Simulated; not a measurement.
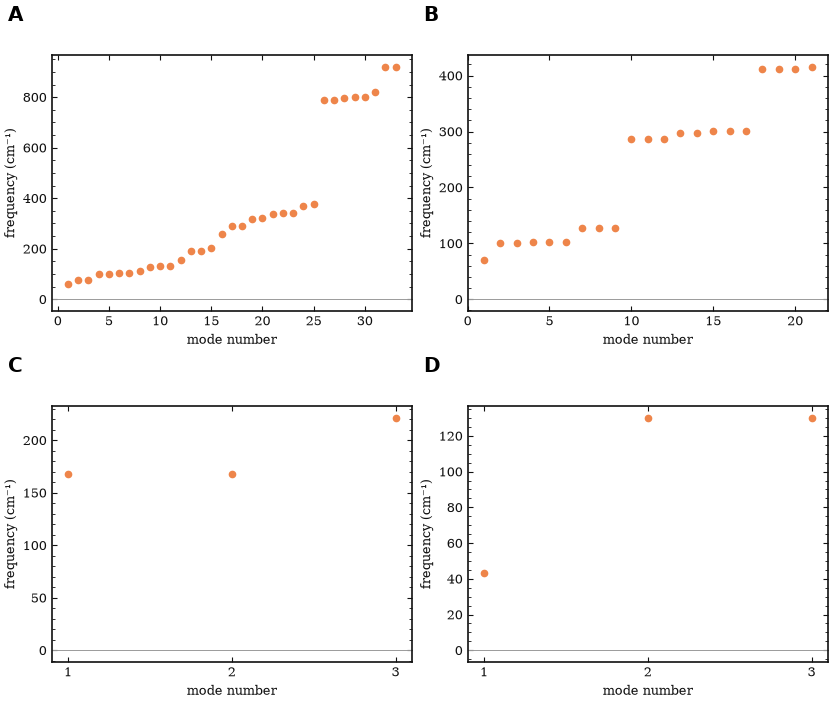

Each panel shows the zone-centre optical phonon frequencies (the three acoustic modes are left out) for one of these solids: BaWO₄, I4_1/a (No. 88), 16.4 Å³/atom; BeAu, P2_13 (No. 198), 12.6 Å³/atom; Os, P6_3/mmc (No. 194), 13.9 Å³/atom; Sn, I4_1/amd (No. 141), 26.9 Å³/atom.

Calculation: harmonic phonon frequencies at the zone centre with atoms at rest in the given cell, without the long-range term of polar modes, the three translations left out, imaginary frequencies are negative; plane waves with PAW datasets, Γ-centred k mesh. Level: PBEsol, no spin polarisation.

Match the panels to the solids.

A is BaWO₄ (modes from 58.8 to 919.4 cm⁻¹); B is BeAu (modes from 70.6 to 415.4 cm⁻¹); C is Os (modes from 167.9 to 221.2 cm⁻¹); D is Sn (modes from 43.0 to 130.0 cm⁻¹).

For BeAu, limits of the calculation: metal sensitive to the k mesh.

For Os, limits of the calculation: metal sensitive to the k mesh.

For Sn, limits of the calculation: metal sensitive to the k mesh.

Timing: 4 timed runs behind this (PBEsol phonon) took 70 s to 20 min of wall time each, on 1 to 4 threads of Arm Neoverse V1 or Arm Neoverse V2. The hosts were shared, and the program was a development build.
